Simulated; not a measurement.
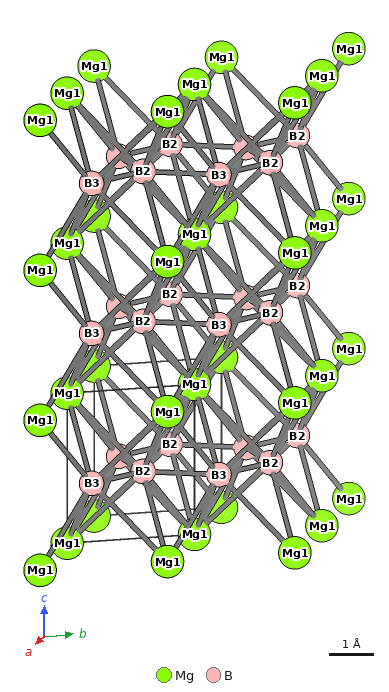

This is solid MgB2 (set up in P6/mmm) in its unrelaxed database cell. The picture is a ball-and-stick view of the cell of the calculation, repeated 2 × 2 × 3 with one cell outlined, seen slightly off an axis.

The calculation used DFT PBEsol, scalar-relativistic, plane waves, PAW. (plane-wave cutoff 420 eV; k-point mesh 15 × 15 × 12; occupations gaussian; smearing width 0.1 eV; no spin polarisation)

Change: The cell is strained by −1.3 % along c and −2.8 % across it (volume −6.8 %), the atoms keeping their fractional coordinates. No relaxation follows.

What does the calculation give for the changed structure?

Answer. Among the bonded contacts that change: B–Mg 2.505 → 2.453 Å, B–B 1.781 → 1.731 Å. The space group stays P6/mmm (No. 191). Energy change: +12.4 meV per atom. The pressure goes from −3.2 to 9.2 GPa. The principal stresses (compression positive) are 4.0 GPa along c and 11.8 GPa across it. All forces vanish by symmetry.

The changed structure in the same view:

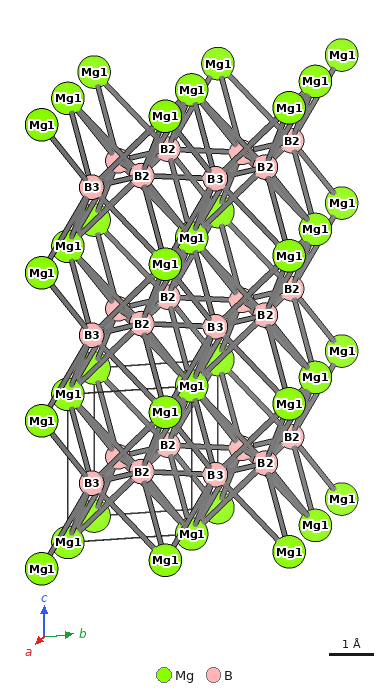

Run times: of two timed runs behind this (PBEsol single point; inputs of 3 atoms), the shorter took 2.4 s of wall time and the longer 7.2 s, on one thread of virtual AMD Turin (Zen 5), where recorded. Some hosts were shared, and the program was a development build.
